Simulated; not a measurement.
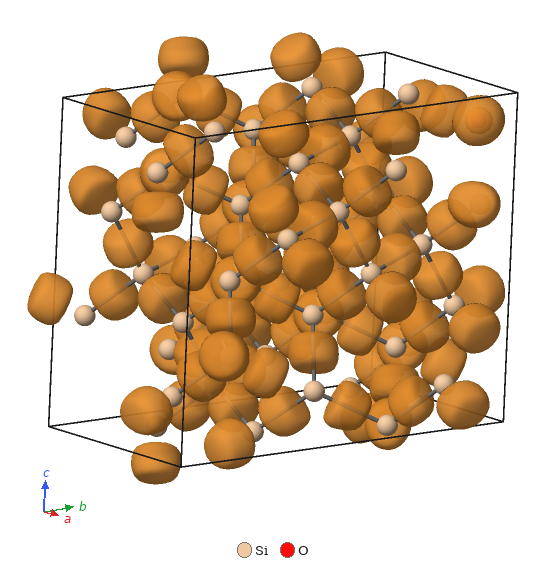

The picture shows: Si48O (cell charge −1, with a compensating background) (cell with a defect). Isosurface of the ELF at 0.75 (orange), seen slightly off an axis. Core shells and regions of very low density are left out. Sticks mark near contacts.

Spin-polarised.

Method: DFT PBE, scalar-relativistic, plane waves, PAW.

Where are the electrons localised?

Answer. At this value the surface marks out 96 regions between bonded Si–Si atoms and one region wrapped around O (its valence shell), counted in one cell of 49 atoms. Any copies at cell faces, edges or corners count once.

Values along some short contacts:
Si–Si (2.32 Å): the ELF peaks at about 0.95 between the atoms. Si–O (2.40 Å): the ELF is about 0.30 at the midpoint: no shared electron pair shows on this line.

Metal or insulator at this level of theory?

Answer. It is gapless in this calculation (a metal or semimetal).

The PBE relaxation behind this (49 atoms in its input) took 1.7 min on 4 threads of Arm Neoverse V2, with a peak memory of 3.7 GiB. The host was shared, so the time is rough. The program was a development build.
